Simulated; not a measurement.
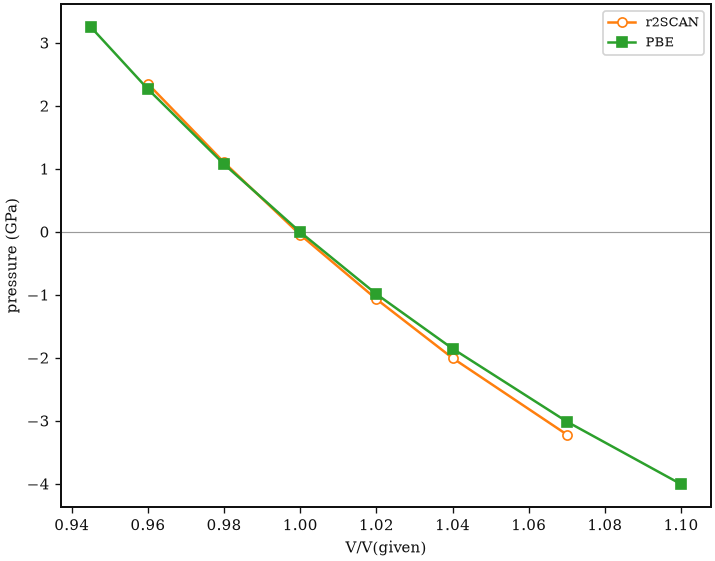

Plotted: pressure against V/V(given), with one curve for each functional, for La₂Sb (space group I4/mmm).

How it was computed, with an electronic-structure code: plane-wave density functional theory, PAW datasets, Gaussian smearing 0.05 eV: equation of state, the given cell scaled in volume with shape and atoms relaxed at each volume (as far as symmetry leaves them free); third-order Birch-Murnaghan fit. All runs: no spin polarisation.

PAW set soft_2; k mesh 8×8×8.

Settings that differ: r2SCAN: wave cutoff 500 eV; PBE: wave cutoff 420 eV; V(given) differs: r2SCAN 33.07 Å³/atom, PBE 32.98 Å³/atom.

Give the values behind the plot as a table.

r2SCAN:
```json
{"V/V(given)": "0.96", "pressure (GPa)": "2.348"}
{"V/V(given)": "0.98", "pressure (GPa)": "1.100"}
{"V/V(given)": "1.00", "pressure (GPa)": "-0.048"}
{"V/V(given)": "1.02", "pressure (GPa)": "-1.070"}
{"V/V(given)": "1.04", "pressure (GPa)": "-2.006"}
{"V/V(given)": "1.07", "pressure (GPa)": "-3.220"}
```

PBE:
```json
{"V/V(given)": "0.945", "pressure (GPa)": "3.250"}
{"V/V(given)": "0.960", "pressure (GPa)": "2.264"}
{"V/V(given)": "0.980", "pressure (GPa)": "1.072"}
{"V/V(given)": "1.000", "pressure (GPa)": "-0.006"}
{"V/V(given)": "1.020", "pressure (GPa)": "-0.990"}
{"V/V(given)": "1.040", "pressure (GPa)": "-1.856"}
{"V/V(given)": "1.070", "pressure (GPa)": "-3.014"}
{"V/V(given)": "1.100", "pressure (GPa)": "-4.008"}
```

Wall time of the runs with 6 atoms in the input, where recorded: r2SCAN fixed-volume relaxation (5 runs), 55 to 94 s each; PBE fixed-volume relaxation (7 runs), 57 s to 1.7 min each; r2SCAN single point, 2.1 min; PBE single point, 2.2 min. They ran on 4 threads of AMD EPYC (Zen 3) or Arm Neoverse V1. Each time covers all that its run computed. The hosts were shared, so the times are rough. The program was a development build.
